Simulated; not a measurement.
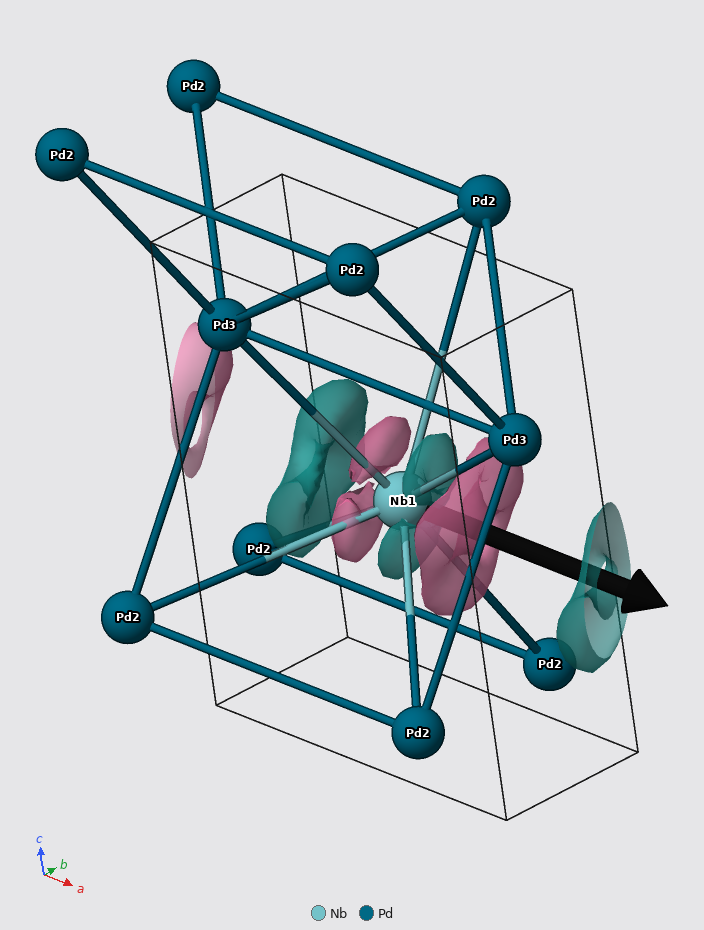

Figure 1: NbPd$_{2}$. Nb1 was moved by 0.15 Å along [1 0 0] in the axes of the cell drawn (arrow, not to scale). Change of the density less the rigid motion of the neutral atom's own density: teal surfaces at +0.04 and pink ones at −0.04 e/Å³, in the cell of the calculation (origin moved) seen slightly off an axis.

Space group Immm; the calculation finds a residual pressure of about 2 GPa at this fixed cell. The cell comes from a database of computed structures, not from a measurement.

Level of theory: DFT PBE, scalar-relativistic, plane waves, PAW.

In a PAW calculation such maps are meaningful between the atoms, not at the nuclei.

> How do the electrons respond beyond following the atom?

About 0.16 e is rearranged in the cell. Outside the cores the largest gain lies at the edge of the masked core of Nb, and the largest loss lies there too, on other sides.

> What restoring force does the calculation give for this move?

The force on it changes by 0.67 eV/Å along the move, against it: a stiffness of about 4.4 eV/Å² for this sublattice shift.

Of two timed runs behind this (inputs of 3 atoms), the shorter needed 59 s of wall time and the longer 94 s, on one thread of Arm Neoverse N1. Launch command: `dft run input.yaml --threads 1 --pin off --max-ram 2560MiB --backend cpu --events-out ev --progress --plain --runs-dir out`. The hosts were shared with other jobs. The program was a development build.
